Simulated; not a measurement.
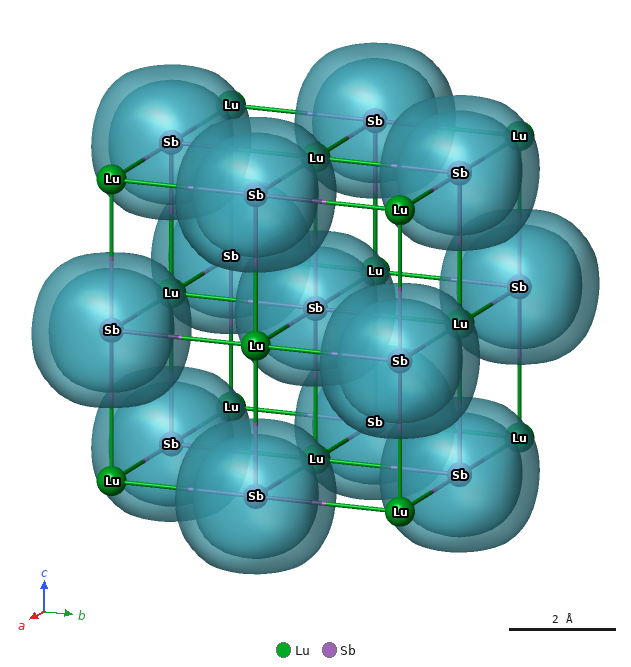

The picture shows: LuSb. Isosurface of the electron localisation function at 0.55 (cyan), seen at an oblique angle. Core shells and regions of very low density are left out. Sticks mark near contacts.

Space group Fm-3m; a cell that goes back to a database of computed crystals (as listed there, or changed since), not necessarily the ambient phase.

All numbers below come from DFT LDA, scalar-relativistic, plane waves, PAW.

Input file:

```
crystal:
  lattice:
    - [0.0, 3.0393308489, 3.0393308489]
    - [3.0393308489, 0.0, 3.0393308489]
    - [3.0393308489, 3.0393308489, 0.0]
  atoms:
    - { symbol: Lu, position: [0.0, 0.0, 0.0] }
    - { symbol: Sb, position: [0.5, 0.5, 0.5] }
basis:
  ecutwfc: 420
kpoints:
  mp_grid: { grid: [12, 12, 12] }
hamiltonian:
  xc: lda
scf:
  occupations: { method: gaussian, width: 0.1 }
output:
  forces: true
  stress: true
  eigenvalues: true
  write_density: true
  write_potential: true
  elf: true
  volumetric_format: npy
relax:
  adjacent_minimum: "off"
  f_tol: 0.005
  max_steps: 80
  cell: { stress_tol: 0.05 }
```

Run with:

```sh
dft run input.yaml --threads 1 --pin off --max-ram 2560MiB --backend cpu --events-out ev --progress --plain --runs-dir out
```

Below, planes, directions and counts refer to the conventional cell (a = 5.93 Å, b = 5.93 Å, c = 5.93 Å, α = 90.00°, β = 90.00°, γ = 90.00°).

The fields are those of the run's last geometry, not of the input's.

Where are the electrons localised?

At this value the surface marks out four regions wrapped around Sb (the valence shell of each), counted in one cell of 8 atoms. Regions shared between cells count once. Along the contacts the grid gives the following. Lu–Sb (2.96 Å): the ELF peaks at about 0.60 in the valence shell of Sb, 1.3 Å from its nucleus, and is about 0.45 at the midpoint.

The LDA cell relaxation behind this (2 atoms in its input) took 92 s of wall time on one thread of Intel Xeon at 2.5 GHz (Skylake/Cascade Lake), with a peak memory of 0.43 GiB. The host was shared, so the time is rough. The program was a development build.
